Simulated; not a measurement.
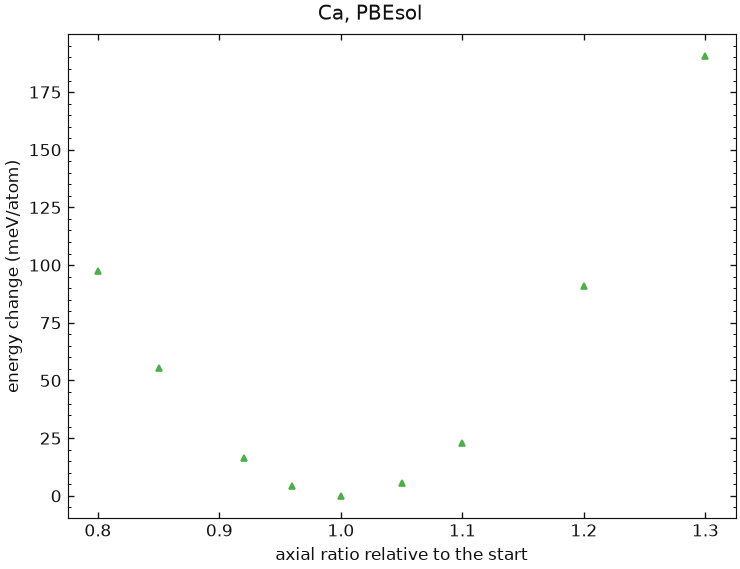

The figure shows the energy change against relative axial ratio for Ca, space group P6_3/mmc (No. 194).

The given structure:
```xyz
2
Lattice="3.9800 0.0000 0.0000 -1.9900 3.4468 0.0000 0.0000 0.0000 6.5200" Properties=species:S:1:pos:R:3 pbc="T T T"
Ca    0.0000    2.2979    1.6300
Ca    1.9900    1.1489    4.8900
```

How it was computed, with an electronic-structure code: deformation of a crystal at fixed volume, lengths along the axis scaled against those across it, fractional coordinates fixed, by plane-wave density functional theory with PAW datasets, free energies less that of the undisturbed cell, pressure positive in compression; scalar-relativistic. Level: PBEsol, no spin polarisation.

wave cutoff 420 eV; k mesh 18×18×8; occupations Gaussian; smearing width 0.15 eV; k shift (0, 0, 0) (mesh steps); start as given; path axial; axis direction (0, 0, 1) (Cartesian unit vector).

From this curve and the settings, what does the calculation give for the pressure at the same points?

The pressure goes from −0.988 GPa at relative axial ratio 0.80 to −0.241 GPa at 1.30, not monotonically, with a low of −1.427 GPa at 1.05.

| axial ratio relative to the start | pressure (GPa) |
| --- | --- |
| 0.80 | −0.988 |
| 0.85 | −1.140 |
| 0.92 | −1.312 |
| 0.96 | −1.371 |
| 1.00 | −1.421 |
| 1.05 | −1.427 |
| 1.10 | −1.353 |
| 1.20 | −0.938 |
| 1.30 | −0.241 |

Limits of the calculation: reference crystal is not relaxed; the atomic fractions, and in a volume scan the shape, are frozen while scaling, which makes layered, chain and framework solids too stiff.

Run times: 9 of the runs behind this (PBEsol single point; inputs of 2 atoms) needed 10 to 25 s of wall time each (median 12 s), on one thread of Arm Neoverse V1. Launch command: `dft run input.yaml --threads 1 --pin off --max-ram 2560MiB --backend cpu --events-out ev --progress --plain --runs-dir out`. The hosts were shared, so the times are rough. The program was a development build.
